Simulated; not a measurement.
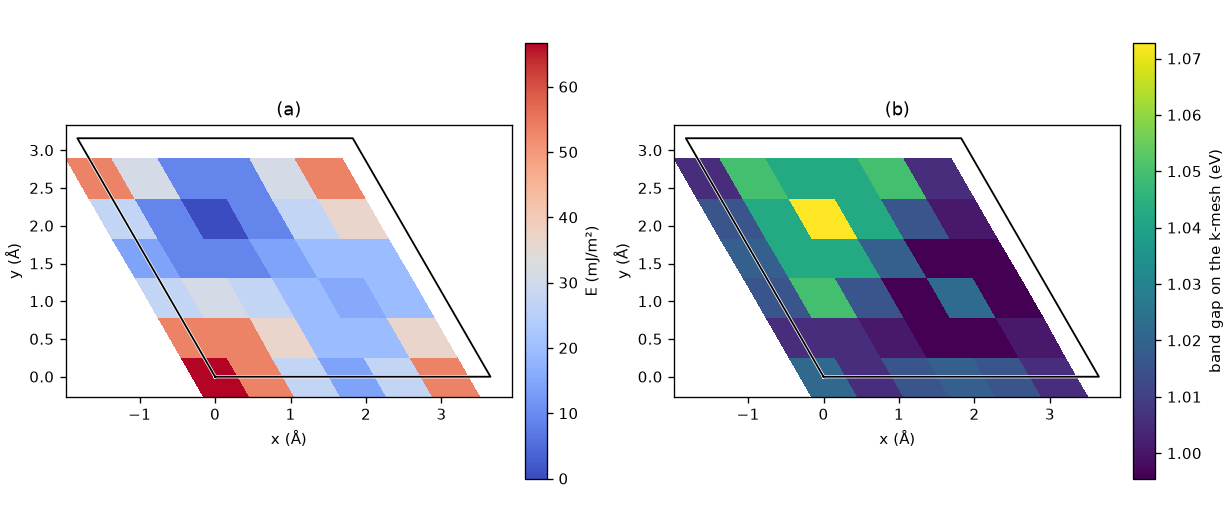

A bilayer of two ZrS₂ sheets (1T type) (6 atoms in the cell). The upper layer of a bilayer is slid over the lower one; relaxed at each slide: nothing; the origin of the map has S4 above S3; the distance between the facing planes is held at 3.29 Å. Places are given modulo a cell vector. The map is drawn in real space over the plane of the slide. The scan uses a 6 × 6 grid; 10 points were computed and 26 follow by symmetry. Energies are in mJ/m², from the lowest grid point. At a held distance the lowest stacking need not be the one that binds best once the distance relaxes. The calculation used DFT PBE+D3(BJ), scalar-relativistic, plane waves, PAW. Settings: cutoff 420 eV, k-mesh 9×9×1, gaussian smearing 0.05 eV, no spin polarisation.

Panel (a) is the energy; panel (b) is the computed band gap on the k-mesh, in eV.

In the figure: one coloured cell a grid point, the outline of one cell of the plane.

> How does the band gap on the k-mesh vary over the map, and what is it at the lowest grid point?

It runs from 1.00 eV at (3/6, 1/6) of the cell vectors to 1.07 eV at (2/6, 4/6) of the cell vectors. At the lowest grid point, (2/6, 4/6) of the cell vectors, it is 1.07 eV.

```tsv
second ↓, first →	0/6	1/6	2/6	3/6	4/6	5/6
5/6	1.01	1.05	1.04	1.04	1.05	1.01
4/6	1.02	1.04	1.07	1.04	1.02	1.00
3/6	1.02	1.04	1.04	1.02	1.00	1.00
2/6	1.02	1.05	1.02	1.00	1.02	1.00
1/6	1.01	1.01	1.00	1.00	1.00	1.00
0/6	1.02	1.01	1.02	1.02	1.02	1.01
```

PAW datasets: the set soft_1.

Time and hardware: the run behind this (6 atoms in its input) took 3.4 min of wall time on one thread of Arm Neoverse V2. Launch command: `dft run input.yaml --threads 1 --pin off --max-ram 3072MiB --backend cpu --events-out ev --progress --plain --runs-dir out`. The host was shared, and the program was a development build.
